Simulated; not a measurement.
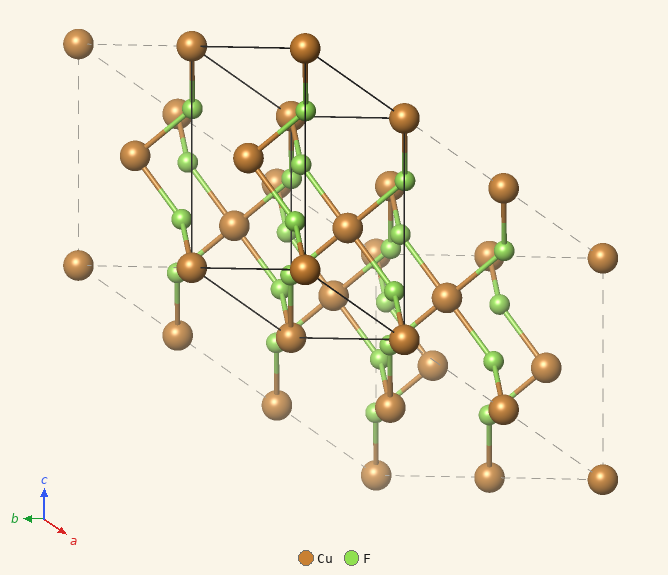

Drawn in the ball-and-stick manner and seen from a general direction. The solid box is one conventional unit cell, and 3×2×1 cells are shown. Cell: a = 3.461 Å, b = 4.621 Å, c = 5.378 Å, α = 90.00°, β = 119.88°, γ = 90.00°.

The structure is one of CuF₂. The lattice is primitive monoclinic and the space group P2_1/c (No. 14). With Z = 2, the cell contains 2 Cu, 4 F. Numbers of contacts at bonding distance: Cu 4 and F 2.

The initial geometry was a structure as deposited in the Crystallography Open Database. The cell was then set to another volume. It was set up as input for a calculation with the program.

Cost: the PBE fixed-volume relaxation with spin-orbit coupling behind this was stopped at its time limit after 4 min of wall time on 4 threads of Arm Neoverse V2. Shared host; development build.
